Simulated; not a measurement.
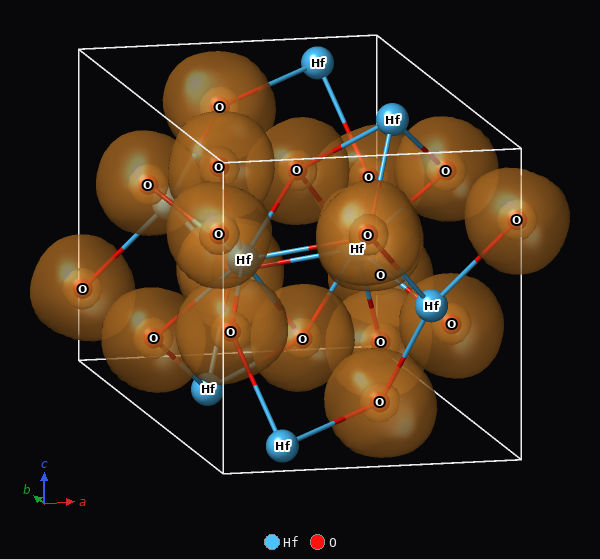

HfO2. Isosurface of the electron localisation function at 0.65 (orange), seen slightly off an axis. Core shells and regions of very low density are left out. Sticks mark near contacts.

Space group Pbca.

Theory: DFT PBEsol, scalar-relativistic, plane waves, PAW.

In a PAW calculation such maps are meaningful between the atoms, not at the nuclei.

> Identify the bonds, lone pairs and shells in this picture.

The surface consists of 16 regions wrapped around O (the valence shell of each), counted in one cell of 24 atoms. Regions shared between cells count once.

Values along some short contacts:
Hf–O (2.04 Å): the ELF peaks at about 0.85 in the valence shell of O, 0.6 Å from its nucleus, and drops to about 0.20 between the two atoms: no shared electron pair shows on this line. Hf–O (2.11 Å): the ELF peaks at about 0.85 in the valence shell of O, 0.6 Å from its nucleus, and drops to about 0.20 between the two atoms: no localised pair shows between them.

> Metal or insulator at this level of theory?

It is gapped, with a Kohn–Sham gap of 4.3 eV on the k-point mesh, an upper bound to the gap of this method.

The PBEsol cell relaxation behind this (24 atoms in its input) needed 5.3 min on 6 threads of Arm Neoverse N1, with a peak memory of 2.9 GiB. The command was `dft run input.yaml --threads 6 --pin off --max-ram 16384MiB --backend cpu --events-out ev --progress --plain --runs-dir out`. The host was shared, so the time is rough. The program was a development build.
